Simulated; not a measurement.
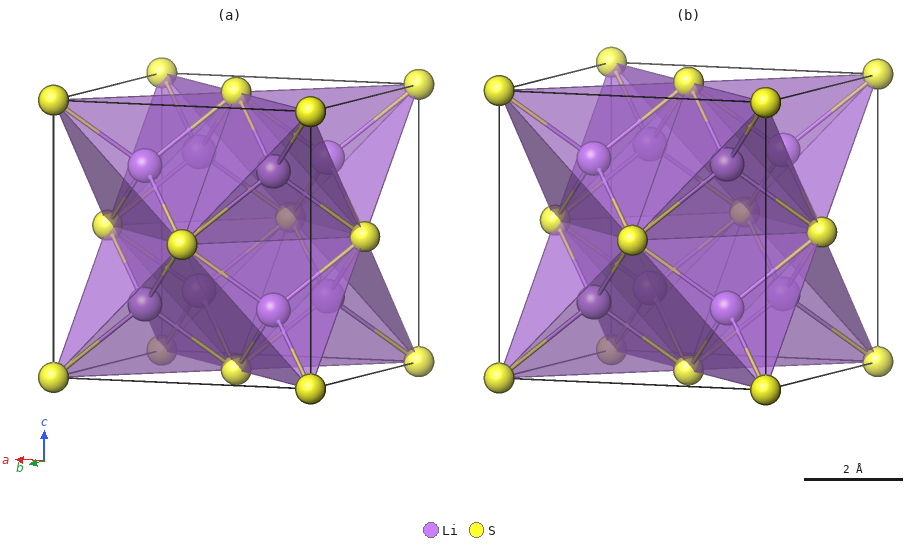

Left: a symmetric starting cell of Li₂S. Right: the same structure after one change, at the same scale. The picture is a polyhedral view of the conventional cell (4 times the calculation's cell), seen from a free direction. Lengths and directions refer to the drawn axes.

Computed with DFT PBE, scalar-relativistic, plane waves, PAW. (plane-wave cutoff 420 eV; k-point mesh 8 × 8 × 8; occupations gaussian; smearing width 0.02 eV; no spin polarisation)

What distinguishes the right structure from the left one?

Answer. All lengths are scaled by +3.7 % (volume +11.4 %), the atoms keeping their fractional coordinates. No relaxation follows. The starting cell wasn't computed here and needn't be at equilibrium, so the pressure needn't be due to the change alone.

What does the change do?

Answer. The pressure is −3.6 GPa (not all of it need come from the change, since the unchanged cell can be under pressure at this level too). All forces vanish by symmetry. Near-neighbour distances before and after: Li–S 2.472 → 2.562 Å. The space group stays Fm-3m (No. 225).

Run time: the PBE single point behind this (3 atoms in its input) took 2.4 s of wall time on one thread (processor not recorded). Command: `dft run input.yaml --threads 1 --pin off --max-ram 1331MiB --backend cpu --events-out ev --progress --plain --runs-dir out`. The program was a development build.
